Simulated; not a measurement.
LiTiS₂ (space group P-3m1, No. 164): the geometry relaxed (final pressure about 10 GPa) with DFT, PAW plane waves, r2scan.

```cif
data_structure
_symmetry_space_group_name_H-M 'P 1'
_symmetry_Int_Tables_number 1
_cell_length_a 3.3919
_cell_length_b 3.3919
_cell_length_c 5.6721
_cell_angle_alpha 90.000
_cell_angle_beta 90.000
_cell_angle_gamma 120.000
_cell_volume 56.51
loop_
_atom_site_label
_atom_site_type_symbol
_atom_site_fract_x
_atom_site_fract_y
_atom_site_fract_z
_atom_site_occupancy
Ti1 Ti 0.00000 0.00000 0.00000 1
S1 S 0.33333 0.66667 0.25092 1
S2 S 0.66667 0.33333 0.74908 1
Li1 Li 0.00000 0.00000 0.50000 1
```

Bonds are taken as Li–S below 2.7 Å and S–Ti below 2.7 Å; no other contact counts. The graph is simplified in the usual way: terminal and isolated atoms are pruned, two-connected atoms become edges.

What net does this leave?

The result is a binodal (6,6)-connected, three-periodic net: S is a 6-connected node; Ti and Li are 6-connected nodes, in the ratio 1:1. It is the nia net, known from NiAs. It is a single net, without interpenetration.

```
     node  links  point symbol  coordination sequence
        S      6         4⁹·6⁶             6 18 42 74
Ti and Li      6        4¹²·6³             6 20 42 74
```

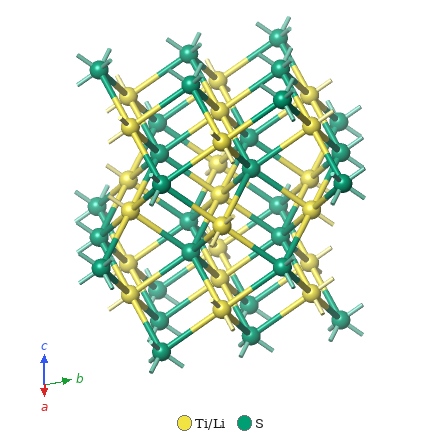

Nodes are coloured by topological kind. Short stubs are edges that leave the cut-out.

The run behind this (8 atoms in its input) took 6.4 min of wall time on 2 threads of Arm Neoverse V2. The command was `dft run input.yaml --threads 2 --pin off --max-ram 4096MiB --backend cpu --events-out ev --progress --plain --runs-dir out`. The host was shared, and the program was a development build.
